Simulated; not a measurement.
The calculation's input:

```
crystal:
  lattice:
    - [-4.3507577183, 4.3507577183, 1.8875555959]
    - [4.3507577183, -4.3507577183, 1.8875555959]
    - [4.3507577183, 4.3507577183, -1.8875555959]
  atoms:
    - { symbol: Ti, position: [0.292281705, 0.997144755, 0.28942646] }
    - { symbol: Ti, position: [0.002855245, 0.292281705, 0.29513695] }
    - { symbol: Ti, position: [0.997144755, 0.707718295, 0.70486305] }
    - { symbol: Ti, position: [0.707718295, 0.002855245, 0.71057354] }
    - { symbol: O, position: [0.498863825, 0.849215285, 0.34807911] }
    - { symbol: O, position: [0.16166202, 0.1596026, 0.32126462] }
    - { symbol: O, position: [0.150784715, 0.498863825, 0.64964854] }
    - { symbol: O, position: [0.1596026, 0.83833798, 0.99794058] }
    - { symbol: O, position: [0.8403974, 0.16166202, 0.00205942] }
    - { symbol: O, position: [0.849215285, 0.501136175, 0.35035146] }
    - { symbol: O, position: [0.83833798, 0.8403974, 0.67873538] }
    - { symbol: O, position: [0.501136175, 0.150784715, 0.65192089] }
hamiltonian:
  xc: pbe
  pseudopotentials: { kind: paw }
  dispersion: d4
kpoints:
  mp_grid: { grid: [8, 8, 8] }
scf:
  occupations: { method: fermi_dirac, width: 0.05 }
output:
  forces: true
  stress: true
  eigenvalues: true
  write_density: true
  write_potential: true
  elf: true
  volumetric_format: npy
relax:
  f_tol: 0.01
  max_steps: 40
  cell: { stress_tol: 0.05 }
```

Launched as:

```sh
dft run input.yaml --threads 4 --pin off --max-ram 11264MiB --backend cpu --events-out ev --progress --plain --runs-dir out
```

Below, planes, directions and counts refer to the conventional cell (a = 8.76 Å, b = 8.76 Å, c = 3.75 Å, α = 90.00°, β = 90.00°, γ = 90.00°).

The fields are those of the run's last geometry, not of the input's.

Space group I4/m; a structure from a database of computed crystals, not necessarily the ambient phase.

All numbers below come from Kohn-Sham DFT of a periodic cell, PBE with D4, built-in PAW.

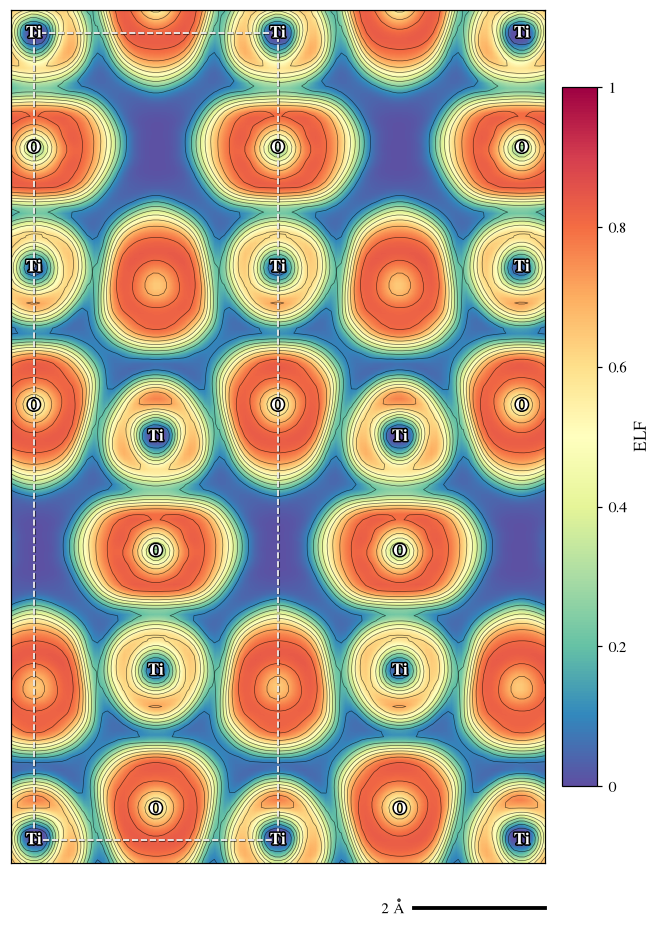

TiO2. Electron localisation function on the (11̄0) plane of the conventional cell.

Core electrons are frozen (PAW), and the valence fields are smoothed inside the atomic spheres.

What do the fields say about this system?

Answer. The section cuts through Ti and O sites.
Atoms just off the plane (O, 0.3 Å away) can leave unmarked features too.
Ti–O (1.77 Å): the ELF peaks at about 0.80 in the valence shell of O, 0.5 Å from its nucleus, and is about 0.30 at the midpoint: no shared electron pair shows on this line.
Ti–O (1.85 Å): the ELF peaks at about 0.85 in the valence shell of O, 0.6 Å from its nucleus, and is about 0.25 at the midpoint; no shared electron pair shows on this line.
Ti–O (1.95 Å): the ELF peaks at about 0.80 in the valence shell of O, 0.6 Å from its nucleus, and is about 0.20 at the midpoint; no localised pair shows between them.
The features right at Ti lie inside the PAW spheres, where the map follows smoothed inner orbitals and isn't to be read closely.

Does the calculation make it a metal, or give it a gap?

Answer. It is gapped, with a Kohn–Sham gap of 2.0 eV on the k-point mesh (the band edges may lie off the mesh, which would make the gap smaller).

Cost: the PBE+D4 cell relaxation behind this (12 atoms in its input) needed 2.2 min of wall time on 4 threads of Intel Xeon Platinum 8488C (Sapphire Rapids), with a peak memory of 0.96 GiB. The host was shared, so the time is rough. The program was a development build.
